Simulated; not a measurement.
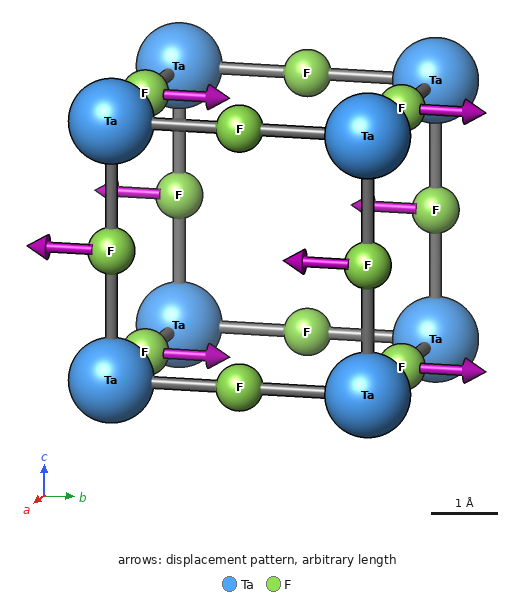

Lattice vibrations of solid TaF3 relaxed at 5 GPa, space group Pm-3m (No. 221), at the zone centre. The optical levels lie at 221 (×3), 253 (×3), 598 (×3) cm⁻¹. One mode is drawn. Displacements are drawn as purple arrows; their common scale and sign are arbitrary. A ball-and-stick model of the cell of the calculation, seen slightly off an axis.

These are results of DFT PBEsol, scalar-relativistic, plane waves, PAW, not measurements. Settings: plane-wave cutoff 420 eV; k-point mesh 10 × 10 × 10; occupations fermi dirac; smearing width 0.15 eV; target pressure 5 GPa; no spin polarisation.

The frequencies depend somewhat on the k-mesh and the smearing.

Q: Which of these frequencies is the drawn mode's?

A: The level at 221 cm⁻¹. This is the T₂u mode (triply degenerate; one member of the set is drawn), the lowest optical level, silent by symmetry (neither infrared- nor Raman-active). The Ta atoms stay at rest; atoms of one kind move against one another, with no net shift of their sublattice; the F–Ta bond lengths don't change to first order, so for these it is a bending, tilting or sliding motion.

The PBEsol phonon run behind this took 1.7 min of wall time on one thread of Arm Neoverse V2, with a peak memory of 1.1 GiB. The command was `dft run input.yaml --threads 1 --pin off --max-ram 3072MiB --backend cpu --events-out ev --progress --plain --runs-dir out`. The host was shared, and the program was a development build.
